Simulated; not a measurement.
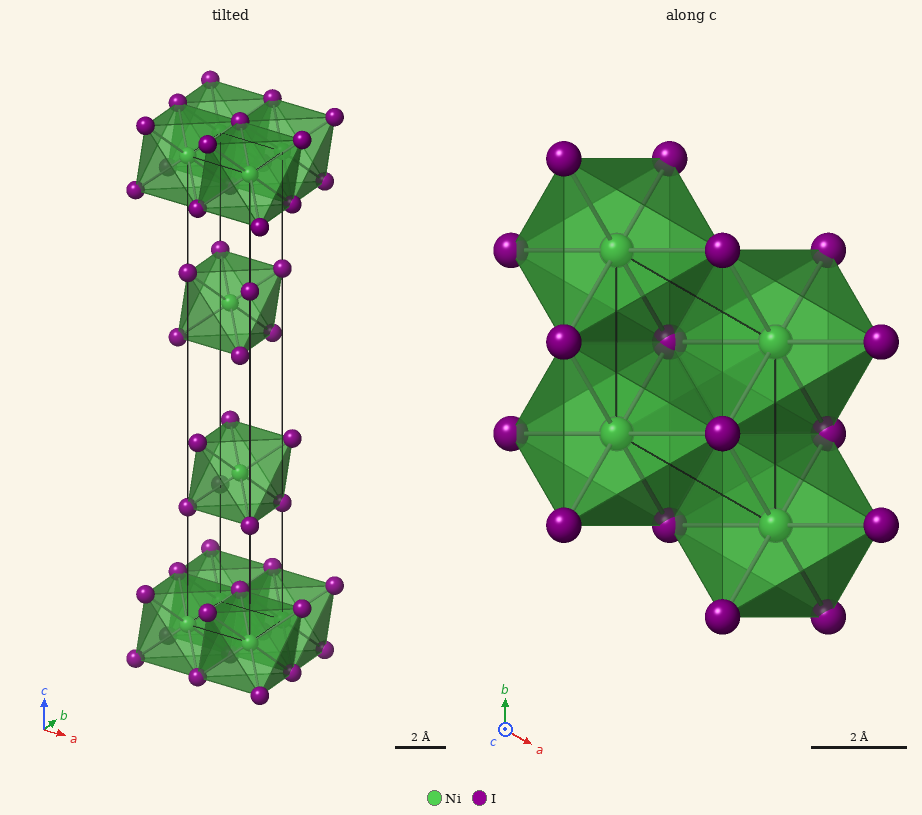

This polyhedral model is shown slightly off an axis and along the c axis. The frame is the conventional unit cell; atoms at its boundary are shown with their periodic copies. A few atoms beyond the faces are included.

NiI2, cadmium chloride (CdCl₂) type, space group R-3m (No. 166), a = 3.895 Å, b = 3.895 Å, c = 19.630 Å, α = 90.00°, β = 90.00°, γ = 120.00°. The cell started as a structure as deposited in the Crystallography Open Database. Earlier steps of the study, as a rule a relaxation of our own, may have changed the cell and positions, so they can lie some per cent off the listed ones. A calculation with the program used it as input.

This one geometry was computed with an electronic-structure code (DFT, plane waves, PAW) at three levels of theory: LDA+U (U_eff = 7.20 eV on Ni d), LDA+U (U_eff = 4.20 eV on Ni d) and PBE+U (U_eff = 6.20 eV on Ni d).

Q: Which level gives the highest pressure at this volume, and what does that say about its equilibrium volume?

A: Highest: PBE+U (U_eff = 6.20 eV on Ni d) (2.0 GPa), which points to the largest equilibrium volume. Lowest, with the smallest volume: LDA+U (U_eff = 4.20 eV on Ni d) (-4.0 GPa). Levels within 0.5 GPa of each other can't be told apart.

Q: How does the band gap change with the level of theory?

A: LDA+U (U_eff = 4.20 eV on Ni d): a gap of 0.32 eV on the k-mesh; LDA+U (U_eff = 7.20 eV on Ni d): a gap of 0.82 eV on the k-mesh; PBE+U (U_eff = 6.20 eV on Ni d): a gap of 1.08 eV on the k-mesh.

Q: Collect the results in a table.

A:
| level | cutoff (eV) | k-mesh of the run's cell | gap (eV) | pressure (GPa) | absolute moment (μB/atom) |
| --- | --- | --- | --- | --- | --- |
| LDA+U (U_eff = 7.20 eV on Ni d) | 420 | 8×8×8 | 0.82 | -2.9 | 0.67 |
| LDA+U (U_eff = 4.20 eV on Ni d) | 420 | 8×8×8 | 0.32 | -4.0 | 0.68 |
| PBE+U (U_eff = 6.20 eV on Ni d) | 420 | 8×8×8 | 1.08 | 2.0 | 0.68 |

Gaps are taken on the k-mesh, the band path or extra points of each run.

Wall times with 3 atoms in the input: PBE+U single point, 5.5 s; LDA+U single point (2 runs), 6.4 to 7 s each. They ran on 4 threads of Arm Neoverse V1 or Arm Neoverse V2. Launch command: `dft run input.yaml --threads 4 --pin off --max-ram 9216MiB --backend cpu --events-out ev --progress --plain --runs-dir out`. Each time covers all that its run computed. The hosts were shared, and the program was a development build.
